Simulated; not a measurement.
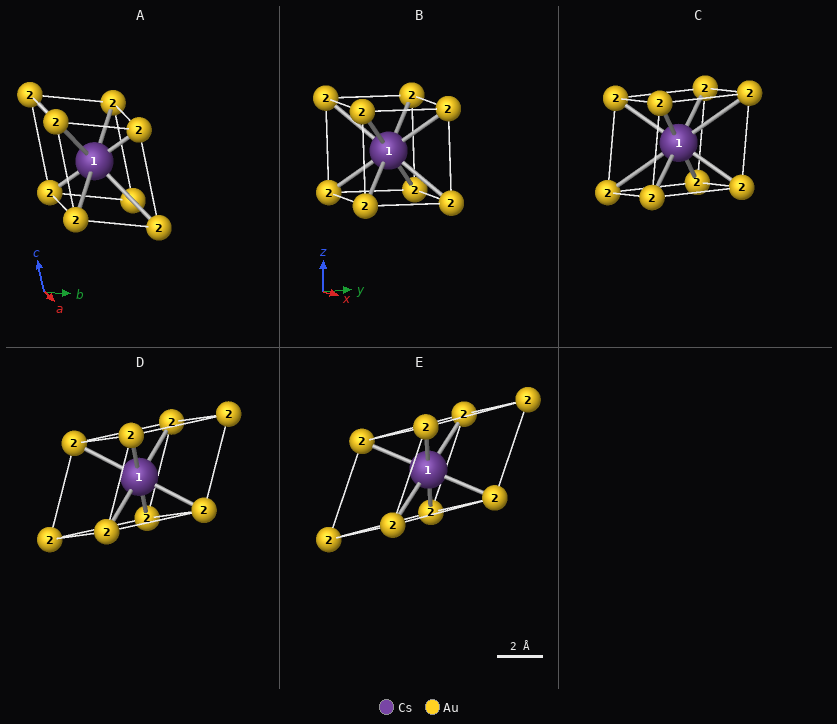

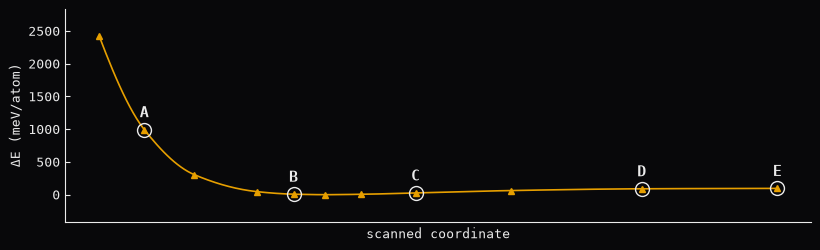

A scan of solid CsAu (Pm-3m) along one coordinate. x, y and z are the Cartesian axes of the input. The picture is a ball-and-stick view of the cell of the calculation, seen slightly off an axis.

All numbers below come from an electronic-structure code, DFT PBEsol, scalar-relativistic, plane waves, PAW. (plane-wave cutoff 420 eV; k-point mesh 8 × 8 × 8; occupations gaussian; smearing width 0.05 eV; no spin polarisation). Energies (free energies at the smearing named) are counted from the cell as listed in its source, which wasn't relaxed.

**What is being scanned?**

The ratio of the cell's length along [111] to its lengths across, counted as 1 for the reference, is changed at fixed volume (a trigonal path), with the atoms kept at their fractional coordinates. In the frames the relative ratio is 0.60 (A), 0.93 (B), 1.20 (C), 1.70 (D), 2.00 (E). The lowest computed point lies at the relative ratio 1.00 (0 meV/atom). At the ends of the scan the energy is 2428 meV/atom (0.50) and 96 meV/atom (2.00). The unrelaxed reference is under a pressure of −0.9 GPa. The distortion takes the space group from Pm-3m to R-3m, except for Fm-3m at 2.00. At the relative ratio 2.00 the cell of the drawing goes a 4.258 → 4.779 Å, b 4.258 → 4.779 Å, c 4.258 → 4.779 Å, α 90.0° → 60.0°, β 90.0° → 60.0°, γ 90.0° → 60.0°. The band gap on the mesh, 0.89 eV in the reference, closes at 0.50, 0.60.

Cost: 11 of the runs behind this (PBEsol single point; inputs of 2 atoms) took 1 to 2.6 s of wall time each (median 1.9 s), on one thread (processor not recorded). Launch command: `dft run input.yaml --threads 1 --pin off --max-ram 1228MiB --backend cpu --events-out ev --progress --plain --runs-dir out`. The program was a development build.
